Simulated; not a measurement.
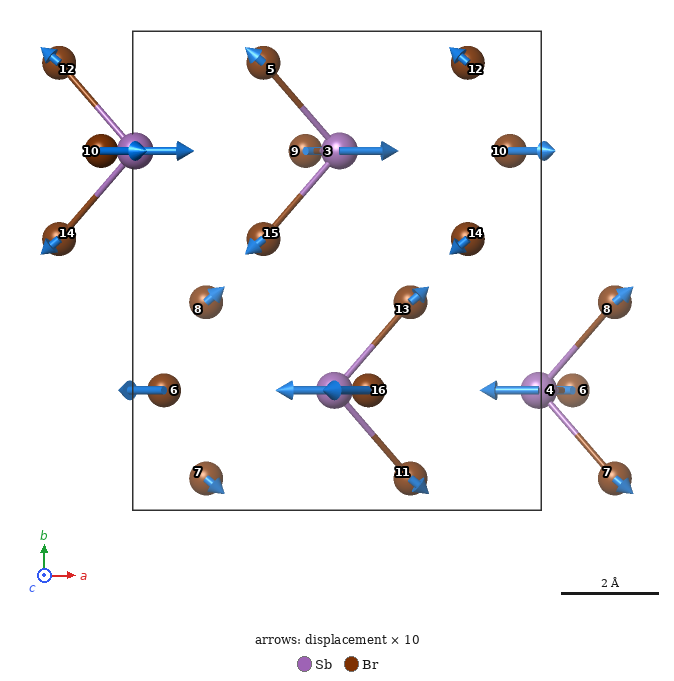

This is a relaxation of crystalline SbBr3 (built on the database structure type). The starting structure is drawn; blue arrows show the displacements (the part carried along by the change of the cell is left out), magnified 10 times.

The picture is a ball-and-stick view of the cell of the calculation, seen along the c axis.

These are results of DFT, PBE-D3(BJ), plane waves, PAW, not measurements. (plane-wave cutoff 420 eV; k-point mesh 4 × 2 × 4; occupations fermi dirac; smearing width 0.02 eV; no spin polarisation; cell and atoms relaxed; force threshold 0.005 eV/Å)

Question: Describe the change and its energy.

Answer: The largest moves relative to the cell, 0.14 Å, are those of Br atoms. Largest moves by element: Br 0.14 Å, Sb 0.12 Å. Cell: a 8.486 → 8.075 Å (−4.9 %), b 9.944 → 9.623 Å (−3.2 %), c 6.874 → 6.731 Å (−2.1 %). Volume −9.8 %. Among the contacts that change: Br–Sb 2.551 → 2.590 Å, Br–Sb 2.532 → 2.557 Å. Bond angles that change, for instance: Br–Sb–Br 91.7° → 88.3°. The space group stays Pnma (No. 62). Over 9 accepted moves (10 points after the start) the energy falls by 0.158 eV per cell of the calculation. Largest force component: 0.26 eV/Å at the start, 0.0013 eV/Å at the end. Pressure: −0.04 GPa at the start and 0.00 GPa at the end. The SCF was repeated once at an unchanged geometry on a basis and grid sized afresh for the cell, which shifted the energy by 6.7 meV per cell of the calculation at most. The run took 2.9 min on 1 × NVIDIA H100 80GB HBM3 with 2 threads of AMD EPYC 7R13 Processor (Zen 3), with other jobs on the host, peak memory 1.5 GiB.
